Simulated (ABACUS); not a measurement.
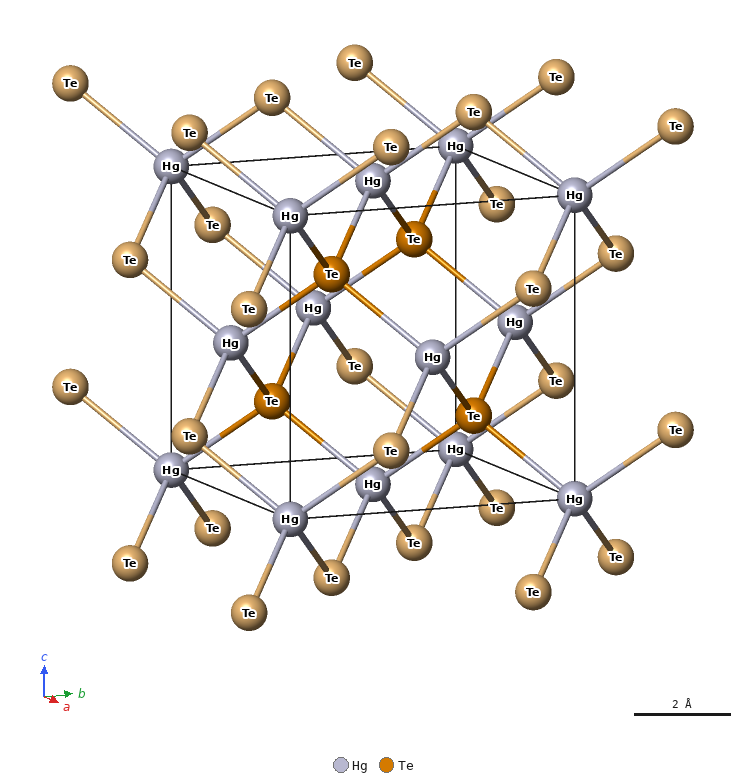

Fig. 1: The structure as given in the input (ball-and-stick view of the cell 4 times as large as that of the calculation, set on its symmetry axes, seen slightly off an axis; neighbours outside the cell are drawn fainter). Near neighbours in the crystal (not all of them lie inside the picture): Hg has 4 Te at 2.78 Å; Te has 4 Hg at 2.78 Å.

HgTe: band-structure run (part 1 of 3)

HgTe (F-43m, 2 atoms in the cell), computed with Kohn-Sham DFT of a periodic cell, PBE, spin-orbit coupling, PseudoDojo NC FR 0.4 PBE standard, no spin polarisation (ABACUS 3.10.1).

The structure derives from an entry of the Crystallography Open Database.

The input
```
INPUT_PARAMETERS
suffix              HgTe
calculation         scf
basis_type          lcao
pseudo_dir          ./
orbital_dir         ./
symmetry            0
dft_functional      pbe
ecutwfc             100
pseudo_rcut         10
nspin               4
nbands              56
ks_solver           scalapack_gvx
smearing_method     fd
smearing_sigma      0.00367493
scf_thr             1e-07
scf_nmax            100
mixing_type         broyden
mixing_beta         0.4
cal_force           1
cal_stress          1
noncolin            0
lspinorb            1
out_mul             1
out_chg             1
```

File STRU
```
ATOMIC_SPECIES
Hg 200.5920 Hg.upf
Te 127.6000 Te.upf

NUMERICAL_ORBITAL
Hg_confined-atom_7au_3s2p2d1f.orb
Te_confined-atom_8au_2s2p2d.orb

LATTICE_CONSTANT
8.5906751133

LATTICE_VECTORS
0.0000000000 0.7071067812 0.7071067812
0.7071067812 0.0000000000 0.7071067812
0.7071067812 0.7071067812 0.0000000000

ATOMIC_POSITIONS
Cartesian

Hg
0.0
1
0.0000000000 0.0000000000 0.0000000000 1 1 1

Te
0.0
1
1.0606601718 1.0606601718 1.0606601718 1 1 1
```

File KPT
```
K_POINTS
0
Gamma
4 4 4 0 0 0
```

Machine: 4 threads of AMD EPYC (Zen 5), 16 GiB of memory available, shared host.

Command:
```bash
OMP_NUM_THREADS=1 mpirun -np 4 abacus > log
```

What the program printed
```
ABACUS v3.10.1

               Atomic-orbital Based Ab-initio Computation at UStc

 ------------------------------------------------------------------------------------

 READING GENERAL INFORMATION
                           global_out_dir = OUT.HgTe/
                           global_in_card = INPUT
                               pseudo_dir = ./
                              orbital_dir = ./
                                    DSIZE = 4
                                    GSIZE = 1

 READING UNITCELL INFORMATION
                                    ntype = 2
                  lattice constant (Bohr) = 8.59068
              lattice constant (Angstrom) = 4.54599

 READING ATOM TYPE 1
                               atom label = Hg
                      L=0, number of zeta = 3
                      L=1, number of zeta = 2
                      L=2, number of zeta = 2
                      L=3, number of zeta = 1
             number of atom for this type = 1
               magnetization of element 1 = [ 0, 0, 0 ]

 READING ATOM TYPE 2
                               atom label = Te
                      L=0, number of zeta = 2
                      L=1, number of zeta = 2
                      L=2, number of zeta = 2
             number of atom for this type = 1
               magnetization of element 2 = [ 0, 0, 0 ]

                        TOTAL ATOM NUMBER = 2
CARTESIAN COORDINATES ( UNIT =       8.590675113300 Bohr ).
    atom                   x                   y                   z     mag                  vx                  vy                  vz
tauc_Hg1            0.0000000000        0.0000000000        0.0000000000  0.0000        0.0000000000        0.0000000000        0.0000000000
tauc_Te1            1.0606601718        1.0606601718        1.0606601718  0.0000        0.0000000000        0.0000000000        0.0000000000

                          Volume (Bohr^3) = 448.298
                             Volume (A^3) = 66.4308

 Lattice vectors: (Cartesian coordinate: in unit of a_0)
                   +0           +0.707107           +0.707107
            +0.707107                  +0           +0.707107
            +0.707107           +0.707107                  +0
 Reciprocal vectors: (Cartesian coordinate: in unit of 2 pi/a_0)
            -0.707107           +0.707107           +0.707107
            +0.707107           -0.707107           +0.707107
            +0.707107           +0.707107           -0.707107
 The esolver type has been set to : ksdft_lcao

                PAO radial cut off (Bohr) = 10

 Read in pseudopotential file is Hg.upf
                     pseudopotential type = NC
          exchange-correlation functional = PBE
                 nonlocal core correction = 1
                        valence electrons = 20
                                     lmax = 3
                           number of zeta = 6
                     number of projectors = 12
                           L of projector = 0
                           L of projector = 0
                           L of projector = 1
                           L of projector = 1
                           L of projector = 1
                           L of projector = 1
                           L of projector = 2
                           L of projector = 2
                           L of projector = 2
                           L of projector = 2
                           L of projector = 3
                           L of projector = 3
                PAO radial cut off (Bohr) = 10

 Read in pseudopotential file is Te.upf
                     pseudopotential type = NC
          exchange-correlation functional = PBE
                 nonlocal core correction = 1
                        valence electrons = 16
                                     lmax = 2
                           number of zeta = 5
                     number of projectors = 10
                           L of projector = 0
                           L of projector = 0
                           L of projector = 1
                           L of projector = 1
                           L of projector = 1
                           L of projector = 1
                           L of projector = 2
                           L of projector = 2
                           L of projector = 2
                           L of projector = 2
     initial pseudo atomic orbital number = 38

 SETUP THE ELECTRONS NUMBER
            electron number of element Hg = 20
      total electron number of element Hg = 20
            electron number of element Te = 16
      total electron number of element Te = 16
            AUTOSET number of electrons:  = 36
                           occupied bands = 36
                                   NLOCAL = 88
                                   NBANDS = 56
                                   NBANDS = 56
                                   NLOCAL = 88

%%%%%%%%%%%%%%%%%%%%%%%%%%%%%%%%%%%%%%%%%%%%%%%%%%%%%%%%%%%%%%%%%%%%%%%%%%%%%%%%%%%%%%%%%%%%%%%%%%%%%%%%%%
 Warning: the number of valence electrons in pseudopotential > 12 for Hg: [Xe] 4f14 5d10 6s2
 Warning: the number of valence electrons in pseudopotential > 6 for Te: [Kr] 4d10 5s2 5p4
 Pseudopotentials with additional electrons can yield (more) accurate outcomes, but may be less efficient.
 If you're confident that your chosen pseudopotential is appropriate, you can safely ignore this warning.
%%%%%%%%%%%%%%%%%%%%%%%%%%%%%%%%%%%%%%%%%%%%%%%%%%%%%%%%%%%%%%%%%%%%%%%%%%%%%%%%%%%%%%%%%%%%%%%%%%%%%%%%%%

 SETUP THE PLANE WAVE BASIS
 energy cutoff for charge/potential (unit:Ry) = 400
            fft grid for charge/potential = [ 60, 60, 60 ]
                        fft grid division = [ 3, 3, 3 ]
        big fft grid for charge/potential = [ 20, 20, 20 ]
                                     nbxx = 2000
                                     nrxx = 54000

 SETUP PLANE WAVES FOR CHARGE/POTENTIAL
                    number of plane waves = 60495
                         number of sticks = 2053

 PARALLEL PW FOR CHARGE/POTENTIAL
     PROC   COLUMNS(POT)             PW
        1            514          15125
        2            513          15123
        3            513          15124
        4            513          15123
 --------------- sum -------------------
        4           2053          60495
                            number of |g| = 500
                                  max |g| = 746
                                  min |g| = 0

----------- Double Check Mixing Parameters Begin ------------
mixing_type: broyden
mixing_beta: 0.4
mixing_gg0: 1
mixing_gg0_min: 0.1
mixing_beta_mag: 1.6
mixing_gg0_mag: 0
mixing_ndim: 8
----------- Double Check Mixing Parameters End ------------

 SETUP K-POINTS
                                    nspin = 4
                   Input type of k points = Monkhorst-Pack(Gamma)
                                   nkstot = 64
K-POINTS DIRECT COORDINATES
 KPOINTS    DIRECT_X    DIRECT_Y    DIRECT_Z  WEIGHT
       1  0.00000000  0.00000000  0.00000000  0.0156
       2  0.25000000  0.00000000  0.00000000  0.0156
       3  0.50000000  0.00000000  0.00000000  0.0156
       4  0.75000000  0.00000000  0.00000000  0.0156
       5  0.00000000  0.25000000  0.00000000  0.0156
       6  0.25000000  0.25000000  0.00000000  0.0156
       7  0.50000000  0.25000000  0.00000000  0.0156
       8  0.75000000  0.25000000  0.00000000  0.0156
       9  0.00000000  0.50000000  0.00000000  0.0156
      10  0.25000000  0.50000000  0.00000000  0.0156
      11  0.50000000  0.50000000  0.00000000  0.0156
      12  0.75000000  0.50000000  0.00000000  0.0156
      13  0.00000000  0.75000000  0.00000000  0.0156
      14  0.25000000  0.75000000  0.00000000  0.0156
      15  0.50000000  0.75000000  0.00000000  0.0156
      16  0.75000000  0.75000000  0.00000000  0.0156
      17  0.00000000  0.00000000  0.25000000  0.0156
      18  0.25000000  0.00000000  0.25000000  0.0156
      19  0.50000000  0.00000000  0.25000000  0.0156
      20  0.75000000  0.00000000  0.25000000  0.0156
      21  0.00000000  0.25000000  0.25000000  0.0156
      22  0.25000000  0.25000000  0.25000000  0.0156
      23  0.50000000  0.25000000  0.25000000  0.0156
      24  0.75000000  0.25000000  0.25000000  0.0156
      25  0.00000000  0.50000000  0.25000000  0.0156
      26  0.25000000  0.50000000  0.25000000  0.0156
      27  0.50000000  0.50000000  0.25000000  0.0156
      28  0.75000000  0.50000000  0.25000000  0.0156
      29  0.00000000  0.75000000  0.25000000  0.0156
      30  0.25000000  0.75000000  0.25000000  0.0156
[... 34 further k points ...]

           k-point number in this process = 64
       minimum distributed K point number = 64

[... K-POINTS CARTESIAN COORDINATES: 64 rows ...]

[... K-POINTS DIRECT COORDINATES: 64 rows ...]

 SETUP PLANE WAVES FOR WAVE FUNCTIONS
     energy cutoff for wavefunc (unit:Ry) = 100
              fft grid for wave functions = [ 60, 60, 60 ]
                    number of plane waves = 9409
                         number of sticks = 583

 PARALLEL PW FOR WAVE FUNCTIONS
     PROC   COLUMNS(POT)             PW
        1            145           2350
        2            146           2353
        3            146           2353
        4            146           2353
 --------------- sum -------------------
        4            583           9409

 SET NONLOCAL PSEUDOPOTENTIAL PROJECTORS
 SET NONLOCAL PSEUDOPOTENTIAL PROJECTORS
 max number of nonlocal projetors among all species is 12

 -------------------------------------------
 SELF-CONSISTENT
 -------------------------------------------

 SETUP SEARCHING RADIUS FOR PROGRAM TO SEARCH ADJACENT ATOMS
                  longest orb rcut (Bohr) = 8
   longest nonlocal projector rcut (Bohr) = 2.3
                     search radius (Bohr) = 20.6
              searching radius is (Bohr)) = 20.6
         searching radius unit is (Bohr)) = 8.59
                         PeriodicBoundary = 1
                        Radius(unit:lat0) = 2.4
                                   glayer = [ 4, 4, 4 ]
                             glayer_minus = [ 3, 3, 3 ]

Find the coordinate range of the input atom(unit:lat0).
                                  min_tau = [ -4.24, -4.24, -4.24 ]
                                  max_tau = [ 5.3, 5.3, 5.3 ]
                                BoxNumber = [ 7, 7, 7 ]

 SETUP EXTENDED REAL SPACE GRID FOR GRID INTEGRATION
                          real space grid = [ 60, 60, 60 ]
                 big cell numbers in grid = [ 20, 20, 20 ]
             meshcell numbers in big cell = [ 3, 3, 3 ]
                        extended fft grid = [ 23, 23, 23 ]
                dimension of extened grid = [ 67, 67, 67 ]
                            UnitCellTotal = 125
              Atom number in sub-FFT-grid = 2
    Local orbitals number in sub-FFT-grid = 88
                                ParaV.nnr = 81208
                                 init_chg = atomic

 LCAO ALGORITHM --------------- ION=   1  ELEC=   1--------------------------------
total magnetism (Bohr mag/cell)	-1.03649e-15	-8.73619e-17	-1.71294e-15
       absolute magnetism (Bohr mag/cell) = 5.57605e-15

 Density error is 0.0239374335103
----------------------------------------------------------
     Energy           Rydberg                 eV
----------------------------------------------------------
 E_KohnSham     -543.1027850393      -7389.2924762033
 E_Harris       -545.4230873389      -7420.8618085608
 E_Fermi        0.6860958638         9.3348131215
----------------------------------------------------------

 LCAO ALGORITHM --------------- ION=   1  ELEC=   2--------------------------------
total magnetism (Bohr mag/cell)	-2.2753e-16	-1.0932e-15	-2.61176e-15
       absolute magnetism (Bohr mag/cell) = 4.75711e-15

 Density error is 0.0115681812666
----------------------------------------------------------
     Energy           Rydberg                 eV
----------------------------------------------------------
 E_KohnSham     -543.1083512750      -7389.3682087253
 E_Harris       -543.4309878054      -7393.7579039219
 E_Fermi        0.6895328090         9.3815751605
----------------------------------------------------------

 LCAO ALGORITHM --------------- ION=   1  ELEC=   3--------------------------------
total magnetism (Bohr mag/cell)	5.74183e-16	4.2846e-16	2.35382e-16
       absolute magnetism (Bohr mag/cell) = 4.16863e-15

 Density error is 0.00612477743054
----------------------------------------------------------
     Energy           Rydberg                 eV
----------------------------------------------------------
 E_KohnSham     -543.1088089668      -7389.3744359422
 E_Harris       -543.0595739657      -7388.7045593860
 E_Fermi        0.6922736323         9.4188659748
----------------------------------------------------------

 LCAO ALGORITHM --------------- ION=   1  ELEC=   4--------------------------------
total magnetism (Bohr mag/cell)	-5.67666e-16	2.09578e-17	-1.87063e-16
       absolute magnetism (Bohr mag/cell) = 4.62206e-15

 Density error is 0.000753305324611
----------------------------------------------------------
     Energy           Rydberg                 eV
----------------------------------------------------------
 E_KohnSham     -543.1088334294      -7389.3747687727
 E_Harris       -543.0952056166      -7389.1893528668
 E_Fermi        0.6941465125         9.4443478167
----------------------------------------------------------

 LCAO ALGORITHM --------------- ION=   1  ELEC=   5--------------------------------
total magnetism (Bohr mag/cell)	-2.81425e-16	-7.07792e-16	-3.25243e-16
       absolute magnetism (Bohr mag/cell) = 3.39288e-15

 Density error is 0.00018828111792
----------------------------------------------------------
     Energy           Rydberg                 eV
----------------------------------------------------------
 E_KohnSham     -543.1088364500      -7389.3748098703
 E_Harris       -543.1086391521      -7389.3721254938
 E_Fermi        0.6939283136         9.4413790689
----------------------------------------------------------

 LCAO ALGORITHM --------------- ION=   1  ELEC=   6--------------------------------
total magnetism (Bohr mag/cell)	-9.08158e-16	6.06259e-17	4.09319e-16
       absolute magnetism (Bohr mag/cell) = 3.53168e-15

 Density error is 5.25232777124e-05
----------------------------------------------------------
     Energy           Rydberg                 eV
----------------------------------------------------------
 E_KohnSham     -543.1088367149      -7389.3748134746
 E_Harris       -543.0986382305      -7389.2360559758
 E_Fermi        0.6940138347         9.4425426427
----------------------------------------------------------

 LCAO ALGORITHM --------------- ION=   1  ELEC=   7--------------------------------
total magnetism (Bohr mag/cell)	5.19247e-16	1.54174e-16	-9.04549e-16
       absolute magnetism (Bohr mag/cell) = 3.65433e-15

 Density error is 2.2628725762e-05
----------------------------------------------------------
     Energy           Rydberg                 eV
----------------------------------------------------------
 E_KohnSham     -543.1088367875      -7389.3748144622
 E_Harris       -543.1104250165      -7389.3964234258
 E_Fermi        0.6940996998         9.4437108977
----------------------------------------------------------

 LCAO ALGORITHM --------------- ION=   1  ELEC=   8--------------------------------
total magnetism (Bohr mag/cell)	1.7776e-16	5.04003e-16	-8.24431e-18
       absolute magnetism (Bohr mag/cell) = 4.39646e-15

 Density error is 1.78192139413e-06
----------------------------------------------------------
     Energy           Rydberg                 eV
```
